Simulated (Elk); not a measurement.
**Run report: WN$_{2}$, single-point calculation**

The run: single-point calculation of WN$_{2}$ (3 atoms in the cell). Method and program: DFT, LDA (Perdew-Wang), all-electron APW+lo, speed of light scaled, Dirac cores, scalar-relativistic bands with second-variational spin-orbit coupling (Elk 11.2.3 (patched build)).

The structure derives from an entry of the Crystallography Open Database. The run did not end well. It belongs to a series of runs on one base structure; here: speed of light scaled by 1.3.

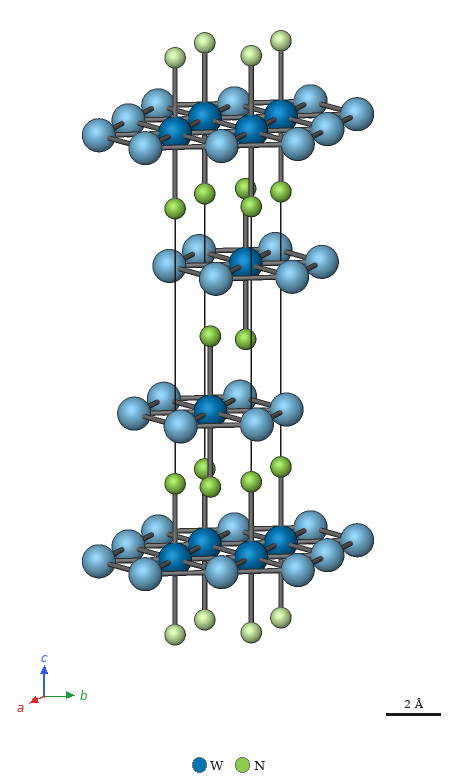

The structure (ball-and-stick view of the cell 3 times as large as that of the calculation, set on its symmetry axes, seen slightly off an axis; neighbours outside the cell are drawn fainter). An atom can appear more than once, as a periodic image.

## The input (elk.in)
```
tasks
  0
  21
  115
  110

xctype
  3

rgkmax
  7.5

gmaxvr
  14.0

lmaxapw
  8

lmaxo
  6

lmaxi
  3

nrmtscf
  1.5

nempty
  12

epspot
  1e-06

epsengy
  1e-05

maxscl
  120

lradstp
  4

swidth
  0.002

solscf
  1.3

tforce
  .false.

spinorb
  .true.

sppath
  './'

avec
  2.73065425008 1.57654396639 10.33050281468
  -2.73065425008 1.57654396639 10.33050281468
  0.00000000000 -3.15308793278 10.33050281468

atoms
  2
  'W.in'
  1
  0.000000000000 0.000000000000 0.000000000000   0.000 0.000 0.000
  'N.in'
  2
  0.177000000000 0.177000000000 0.177000000000   0.000 0.000 0.000
  0.823000000000 0.823000000000 0.823000000000   0.000 0.000 0.000

ngridk
  13 13 13

plot1d
  9 40
  0.0000000000 0.0000000000 0.0000000000
  0.5000000000 0.5000000000 0.5000000000
  0.8178066751 0.1821933249 0.5000000000
  0.5000000000 -0.1821933249 0.1821933249
  0.5000000000 0.0000000000 -0.0000000000
  0.0000000000 0.0000000000 0.0000000000
  0.3410966624 -0.3410966624 0.0000000000
  0.6589033375 0.0000000000 0.3410966625
  0.5000000000 0.0000000000 0.5000000000
```

Run on 1 thread of Intel Xeon @ 2.50GHz (Skylake/Cascade Lake), 32 GiB of memory available, shared host.

Command:
```bash
OMP_NUM_THREADS=1 elk
```

## INFO.OUT (set-up, first and last loops)
```
┌─────────────────────────┐
│ Elk code version 11.2.3 │
└─────────────────────────┘

All units are atomic (Hartree, Bohr, etc.)

┌─────────────────────────────────────────────────┐
│ Ground-state run starting from atomic densities │
└─────────────────────────────────────────────────┘

Lattice vectors :
   2.730654250       1.576543966       10.33050281
  -2.730654250       1.576543966       10.33050281
   0.000000000      -3.153087933       10.33050281

Reciprocal lattice vectors :
   1.150490822      0.6642361859      0.2027389315
  -1.150490822      0.6642361859      0.2027389315
 -0.3043211185E-16  -1.328472372      0.2027389315

Unit cell volume      :    266.8366697
Brillouin zone volume :   0.9295956727

Muffin-tin inner radius fraction :   0.1000000000E-01

Nuclei treated as point charges

Species : 1 (W)
 parameters loaded from : W.in
 name : tungsten
 nuclear charge    :   -74.00000000
 electronic charge :    74.00000000
 atomic mass :    335119.8193
 muffin-tin radius :    2.370000000
 number of radial points in muffin-tin :   1049
 inner part over the whole radius :   0.9959383455E-02
 number on inner part of muffin-tin    :    757
 approximate nuclear radius :   0.1010025921E-03
 number of mesh points to nuclear radius :    411
 atomic positions (lattice), magnetic fields (Cartesian) :
  1 :   0.00000000  0.00000000  0.00000000    0.00000000  0.00000000  0.00000000

Species : 2 (N)
 parameters loaded from : N.in
 name : nitrogen
 nuclear charge    :   -7.000000000
 electronic charge :    7.000000000
 atomic mass :    25532.65216
 muffin-tin radius :    1.520000000
 number of radial points in muffin-tin :    449
 inner part over the whole radius :   0.9444319590E-02
 number on inner part of muffin-tin    :    309
 approximate nuclear radius :   0.4939692610E-04
 number of mesh points to nuclear radius :    139
 atomic positions (lattice), magnetic fields (Cartesian) :
  1 :   0.17700000  0.17700000  0.17700000    0.00000000  0.00000000  0.00000000
  2 :  -0.17700000 -0.17700000 -0.17700000    0.00000000  0.00000000  0.00000000

Total number of atoms per unit cell :    3
Total muffin-tin volume :    85.18185111
 ratio of muffin-tin to unit cell volume :   0.3192284300

Spin treatment :
 spin-polarised
 spin-orbit coupling
 global magnetic field (Cartesian) :    0.000000000       0.000000000       0.000000000
 non-collinear magnetisation

Number of Bravais lattice symmetries :   12
Number of crystal symmetries         :   12
Crystal has inversion symmetry
Real symmetric eigensolver will be used

k-point grid :     13    13    13
k-point offset :    0.000000000       0.000000000       0.000000000
k-point set is reduced with full crystal symmetry group
Total number of k-points :      231

Muffin-tin radius times maximum |G+k| :    7.500000000
 using average radius
Maximum |G+k| for APW functions       :    4.158964880
Maximum (1/2)|G+k|²                   :    8.648494436
Maximum |G| for potential and density :    14.00000000
Constant for pseudocharge density :    8
 order of it for each species :   15  15
 order of it for pair densities of each species (exact exchange by exxq0 0: 15) :   15   7
Radial integration step length :    4

G-vector grid sizes :     49    49    49
Number of G-vectors :    12335

Maximum angular momentum used for
 APW functions            :    8
 outer part of muffin-tin :    6
 inner part of muffin-tin :    3

Total nuclear charge    :   -88.00000000
Total core charge       :    50.00000000
Total valence charge    :    38.00000000
Total excess charge     :    0.000000000
Total electronic charge :    88.00000000

Effective Wigner radius, rₛ :   0.8978933258

Number of empty states         :     36
Total number of valence states :    112
Total number of core states    :     50

Third-order local-orbitals added for an l without core states : T
Total number of local-orbitals :     55

Exchange-correlation functional :      3     0     0
 Perdew-Wang/Ceperley-Alder, Phys. Rev. B 45, 13244 (1992)
 gradient requirement :    0
 local density approximation (LDA)

Smearing type :    3
 Fermi-Dirac
Smearing width :   0.2000000000E-02
Effective electronic temperature (K) :    631.5500496

Mixing type :    3
 Broyden mixing, J. Phys. A: Math. Gen. 17, L317 (1984)

Kohn-Sham potential initialised from atomic data

┌──────────────────────────────┐
│ Self-consistent loop started │
└──────────────────────────────┘

┌─────────────────┐
│ Loop number : 1 │
└─────────────────┘

Energies :
 Fermi                       :     0.18102955543303
 sum of occupied eigenvalues :     -9647.9284461346
 electron kinetic            :      16917.394717957
 core electron kinetic       :      16253.989476434
 Coulomb                     :     -32472.575488743
 Coulomb potential           :     -26133.104730661
 nuclear-nuclear             :     -1191.7459282846
 electron-nuclear            :     -36447.169528982
 Hartree                     :      5166.3399685242
 Madelung                    :     -19406.023123412
 xc potential                :     -432.21843343009
 xc effective B-field        :    -0.12058722780349E-06
 external B-field            :      0.0000000000000
 exchange                    :     -312.17338578082
 correlation                 :     -8.5789253580357
 electron entropic           :    -0.58876714753530E-03
 total energy                :     -15875.933670691
 (external B-field energy excluded from total)

Density of states at Fermi energy :    42.57064110
 (states/Hartree/unit cell)

Estimated indirect band gap :   0.1076403480E-03
 from k-point 138 to k-point 144
Estimated direct band gap   :   0.9721022345E-02
 at k-point 76

Charges :
 core                        :    50.00000000
 valence                     :    38.00000000
 interstitial                :    5.891041645
 muffin-tins (core leakage)
  species : 1 (W)
   atom 1                    :    71.30787360     (  0.1817123760E-05)
  species : 2 (N)
   atom 1                    :    5.400542379     (  0.2911366616E-05)
   atom 2                    :    5.400542379     (  0.2911366616E-05)
 total in muffin-tins        :    82.10895836
 total calculated charge     :    87.99967034
 total charge                :    88.00000000
 error                       :   0.3296605026E-03

Moments :
 interstitial                :   0.2040456833E-21  0.1782502353E-26  0.3586657047E-26
 muffin-tins
  species : 1 (W)
   atom 1                    :   0.9515637352E-22 -0.6901932254E-22 -0.2133496346E-21
  species : 2 (N)
   atom 1                    :   0.1014796534E-20  0.2929315560E-19   0.000000000
   atom 2                    :   0.1014796534E-20  0.2929315560E-19  0.4416074146E-35
 total in muffin-tins        :   0.2124749442E-20  0.5851729188E-19 -0.2133496346E-21
 total moment                :   0.2328795125E-20  0.5851729366E-19 -0.2133460479E-21

┌─────────────────┐
│ Loop number : 2 │
└─────────────────┘

Energies :
 Fermi                       :     0.18202050790031
 sum of occupied eigenvalues :     -9647.8634769722
 electron kinetic            :      16917.517548613
 core electron kinetic       :      16254.040714433
 Coulomb                     :     -32472.632781948
 Coulomb potential           :     -26133.320538893
 nuclear-nuclear             :     -1191.7459282846
 electron-nuclear            :     -36447.068724186
 Hartree                     :      5166.1818705228
 Madelung                    :     -19405.972512501
 xc potential                :     -432.06048669059
 xc effective B-field        :    -0.12152585905653E-06
 external B-field            :      0.0000000000000
 exchange                    :     -312.17648467111
 correlation                 :     -8.5790086617730
 electron entropic           :    -0.59243944166653E-03
 total energy                :     -15875.871319107
 (external B-field energy excluded from total)

Density of states at Fermi energy :    42.73685740
 (states/Hartree/unit cell)

Estimated indirect band gap :   0.8920727602E-03
 from k-point 204 to k-point 71
Estimated direct band gap   :   0.9657416494E-02
 at k-point 76

Charges :
 core                        :    50.00000000
 valence                     :    38.00000000
 interstitial                :    5.889368475
 muffin-tins (core leakage)
  species : 1 (W)
   atom 1                    :    71.30255871     (  0.1815078456E-05)
  species : 2 (N)
   atom 1                    :    5.404036408     (  0.2910864364E-05)
   atom 2                    :    5.404036408     (  0.2910864364E-05)
 total in muffin-tins        :    82.11063153
 total calculated charge     :    87.99967135
 total charge                :    88.00000000
 error                       :   0.3286489471E-03

Moments :
 interstitial                :   0.1065349306E-17 -0.3099963587E-23  0.2609242802E-23
 muffin-tins
  species : 1 (W)
   atom 1                    :   0.3256629168E-22  0.6087542497E-23  0.1348602072E-21
  species : 2 (N)
   atom 1                    :   0.1857568858E-20 -0.1926636508E-20   0.000000000
   atom 2                    :   0.1857568858E-20 -0.1926636508E-20 -0.1211350422E-37
 total in muffin-tins        :   0.3747704008E-20 -0.3847185473E-20  0.1348602072E-21
 total moment                :   0.1069097010E-17 -0.3850285437E-20  0.1374694500E-21

RMS change in Kohn-Sham potential (target) :   0.4103970741E-01 (  0.1000000000E-05)
Absolute change in total energy (target)   :   0.6235158440E-01 (  0.1000000000E-04)

[... loops left out ...]

┌─────────────────┐
│ Loop number : 5 │
└─────────────────┘

Energies :
 Fermi                       :     0.21926212011314
 sum of occupied eigenvalues :     -9645.2601244434
 electron kinetic            :      16915.779721221
 core electron kinetic       :      16252.712891402
 Coulomb                     :     -32473.364426206
 Coulomb potential           :     -26134.173637944
 nuclear-nuclear             :     -1191.7459282846
 electron-nuclear            :     -36447.714188874
 Hartree                     :      5166.0956909530
 Madelung                    :     -19406.277607234
 xc potential                :     -426.86620761465
 xc effective B-field        :    -0.14762322827824E-06
 external B-field            :      0.0000000000000
 exchange                    :     -312.20806469804
 correlation                 :     -8.5795818137088
 electron entropic           :    -0.59581324402881E-03
 total energy                :     -15878.372947310
 (external B-field energy excluded from total)

Density of states at Fermi energy :    42.01939331
 (states/Hartree/unit cell)

Estimated indirect band gap :   0.8235921487E-03
 from k-point 201 to k-point 202
Estimated direct band gap   :   0.6445337801E-02
 at k-point 71

Charges :
 core                        :    50.00000000
 valence                     :    38.00000000
 interstitial                :    5.879119716
 muffin-tins (core leakage)
  species : 1 (W)
   atom 1                    :    71.29333258     (  0.1783870871E-05)
  species : 2 (N)
   atom 1                    :    5.413773853     (  0.2899228788E-05)
   atom 2                    :    5.413773853     (  0.2899228788E-05)
 total in muffin-tins        :    82.12088028
 total calculated charge     :    87.99969583
 total charge                :    88.00000000
 error                       :   0.3041670674E-03

Moments :
 interstitial                :   0.5480412234E-16 -0.5000975846E-22 -0.5403894686E-22
 muffin-tins
  species : 1 (W)
   atom 1                    :   0.1124829714E-21  0.1302650103E-22  0.2259868352E-21
  species : 2 (N)
   atom 1                    :  -0.3541029159E-19  0.8295584721E-20 -0.2529352924E-32
   atom 2                    :  -0.3541029159E-19  0.8295584721E-20 -0.2533265694E-32
 total in muffin-tins        :  -0.7070810021E-19  0.1660419594E-19  0.2259868352E-21
 total moment                :   0.5473341424E-16  0.1655418619E-19  0.1719478883E-21

RMS change in Kohn-Sham potential (target) :   0.2921918681E-01 (  0.1000000000E-05)
Absolute change in total energy (target)   :   0.7768140916     (  0.1000000000E-04)

┌─────────────────┐
│ Loop number : 6 │
└─────────────────┘
```

## File EVALCORE.OUT
```
Species :    1 (W), atom :    1
 n =  1, l =  0, k =  1 :   -2454.687008
 n =  2, l =  0, k =  1 :   -414.2873789
 n =  2, l =  1, k =  1 :   -396.7024042
 n =  2, l =  1, k =  2 :   -369.7226900
 n =  3, l =  0, k =  1 :   -94.70600834
 n =  3, l =  1, k =  1 :   -86.71191649
 n =  3, l =  1, k =  2 :   -80.91305532
 n =  3, l =  2, k =  2 :   -66.77479726
 n =  3, l =  2, k =  3 :   -65.39956114
 n =  4, l =  0, k =  1 :   -18.88373624
 n =  4, l =  1, k =  1 :   -15.55773223
 n =  4, l =  1, k =  2 :   -14.22104380
 n =  4, l =  2, k =  2 :   -8.489454272
 n =  4, l =  2, k =  3 :   -8.219726740

Species :    2 (N), atom :    1
 n =  1, l =  0, k =  1 :   -13.55085350

Species :    2 (N), atom :    2
 n =  1, l =  0, k =  1 :   -13.55085350
```

## File LINENGY.OUT
```
Species : 1 (W), atom : 1
 APW functions :
  l = 0, energy derivative = 0 :   0.1500000000
  l = 1, energy derivative = 0 :   0.1500000000
  l = 2, energy derivative = 0 :   0.1500000000
  l = 3, energy derivative = 0 :   0.1500000000
  l = 4, energy derivative = 0 :   0.1500000000
  l = 5, energy derivative = 0 :   0.1500000000
  l = 6, energy derivative = 0 :   0.1500000000
  l = 7, energy derivative = 0 :   0.1500000000
  l = 8, energy derivative = 0 :   0.1500000000
 local-orbital functions :
  l.o. = 1, l = 0, energy derivative = 0 :   0.1500000000
  l.o. = 1, l = 0, energy derivative = 1 :   0.1500000000
  l.o. = 2, l = 1, energy derivative = 0 :   0.1500000000
  l.o. = 2, l = 1, energy derivative = 1 :   0.1500000000
  l.o. = 3, l = 2, energy derivative = 0 :   0.1500000000
  l.o. = 3, l = 2, energy derivative = 1 :   0.1500000000
  l.o. = 4, l = 3, energy derivative = 0 :   0.1500000000
  l.o. = 4, l = 3, energy derivative = 1 :   0.1500000000
  l.o. = 5, l = 3, energy derivative = 0 :   0.1500000000
  l.o. = 5, l = 3, energy derivative = 0 :  -0.8871438232
  l.o. = 6, l = 0, energy derivative = 0 :   0.1500000000
  l.o. = 6, l = 0, energy derivative = 0 :   -2.199116924
  l.o. = 7, l = 1, energy derivative = 0 :   0.1500000000
  l.o. = 7, l = 1, energy derivative = 0 :   -1.078706801
  l.o. = 8, l = 2, energy derivative = 0 :   0.1500000000
  l.o. = 8, l = 2, energy derivative = 0 :   0.4414641846
  l.o. = 9, l = 3, energy derivative = 0 :   0.1500000000
  l.o. = 9, l = 3, energy derivative = 1 :   0.1500000000
  l.o. = 9, l = 3, energy derivative = 2 :   0.1500000000

Species : 2 (N), atom : 1
 APW functions :
  l = 0, energy derivative = 0 :   0.1500000000
  l = 1, energy derivative = 0 :   0.1500000000
  l = 2, energy derivative = 0 :   0.1500000000
  l = 3, energy derivative = 0 :   0.1500000000
  l = 4, energy derivative = 0 :   0.1500000000
  l = 5, energy derivative = 0 :   0.1500000000
  l = 6, energy derivative = 0 :   0.1500000000
  l = 7, energy derivative = 0 :   0.1500000000
  l = 8, energy derivative = 0 :   0.1500000000
 local-orbital functions :
  l.o. = 1, l = 0, energy derivative = 0 :   0.1500000000
  l.o. = 1, l = 0, energy derivative = 1 :   0.1500000000
  l.o. = 2, l = 1, energy derivative = 0 :   0.1500000000
  l.o. = 2, l = 1, energy derivative = 1 :   0.1500000000
  l.o. = 3, l = 0, energy derivative = 0 :   0.1500000000
  l.o. = 3, l = 0, energy derivative = 0 :   0.2152007309
  l.o. = 4, l = 1, energy derivative = 0 :   0.1500000000
  l.o. = 4, l = 1, energy derivative = 1 :   0.1500000000
  l.o. = 4, l = 1, energy derivative = 2 :   0.1500000000

Species : 2 (N), atom : 2
 APW functions :
  l = 0, energy derivative = 0 :   0.1500000000
  l = 1, energy derivative = 0 :   0.1500000000
  l = 2, energy derivative = 0 :   0.1500000000
  l = 3, energy derivative = 0 :   0.1500000000
  l = 4, energy derivative = 0 :   0.1500000000
  l = 5, energy derivative = 0 :   0.1500000000
  l = 6, energy derivative = 0 :   0.1500000000
  l = 7, energy derivative = 0 :   0.1500000000
  l = 8, energy derivative = 0 :   0.1500000000
 local-orbital functions :
  l.o. = 1, l = 0, energy derivative = 0 :   0.1500000000
  l.o. = 1, l = 0, energy derivative = 1 :   0.1500000000
  l.o. = 2, l = 1, energy derivative = 0 :   0.1500000000
  l.o. = 2, l = 1, energy derivative = 1 :   0.1500000000
  l.o. = 3, l = 0, energy derivative = 0 :   0.1500000000
  l.o. = 3, l = 0, energy derivative = 0 :   0.2152007309
  l.o. = 4, l = 1, energy derivative = 0 :   0.1500000000
  l.o. = 4, l = 1, energy derivative = 1 :   0.1500000000
  l.o. = 4, l = 1, energy derivative = 2 :   0.1500000000
```

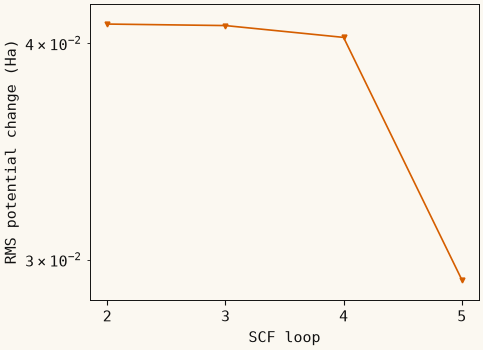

Convergence of the self-consistent field: RMS potential change against the SCF loop. The run ended after 5 loops.

## Outcome

```json
{"quantity": "outcome", "value": "stopped at the time limit"}
{"quantity": "space group (tolerance 0.01 Å)", "value": "R-3m (166)"}
{"quantity": "wall time", "value": "15 min"}
{"quantity": "peak memory", "value": "0.24 GiB"}
```

## What went wrong

The run was cut off by its time limit, so the output is incomplete.
